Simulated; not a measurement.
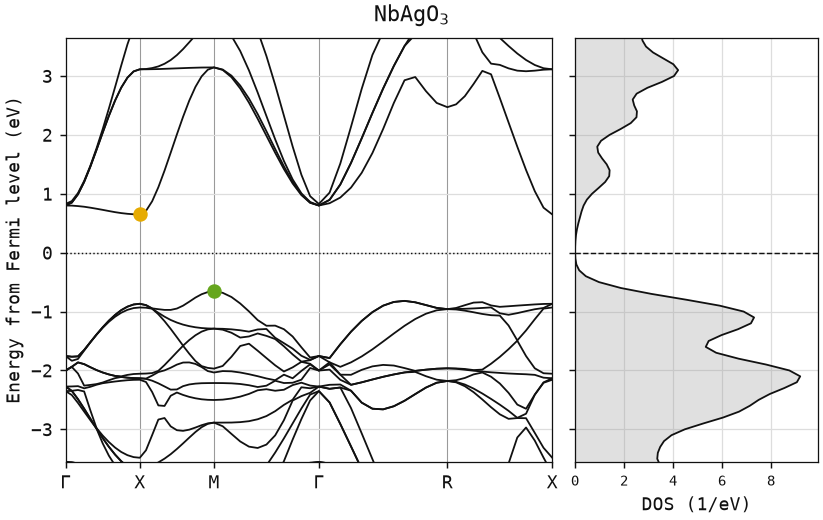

What does this figure show?

Band structure and density of states of cubic perovskite-type NbAgO$_{3}$, space group Pm-3m (No. 221), 5 atoms in the cell (cubic a = 4.024 Å). LDA, all-electron LAPW, no spin polarisation, no spin-orbit coupling, 7×7×7 k mesh, Fermi-Dirac smearing of 0.05 eV. Energies are counted from the Fermi level. The DOS curve is built from the levels of the k mesh with Gaussians 0.55 eV wide, which also blur the band edges; ripples of that width can come from the mesh.

The bands leave a gap. The gap along this path is 1.31 eV and indirect, from the valence-band top at M to the conduction-band bottom at X; the smallest direct gap is 1.52 eV, at X. The top valence level at M is a single band, not degenerate (spin aside). The top valence band spans 1.1 eV and the lowest conduction band 2.5 eV. The direct gaps are 3.80 eV at M, 3.43 eV at R and 2.56 eV at Γ.

LDA, GGA and most meta-GGA functionals understate gaps. The cell is at −15 GPa in this functional. The cell comes from a database of computed structures, and whether it is the stable form of this composition wasn't checked.

The LDA band structure behind this (5 atoms in its input) took 57 s on 4 threads of AMD EPYC (Zen 3), with a peak memory of 0.51 GiB. The command was `dft run input.yaml --threads 4 --pin off --max-ram 12288MiB --backend cpu --events-out ev --progress --plain --runs-dir out`. The host was shared, so the time is rough. The program was a development build.
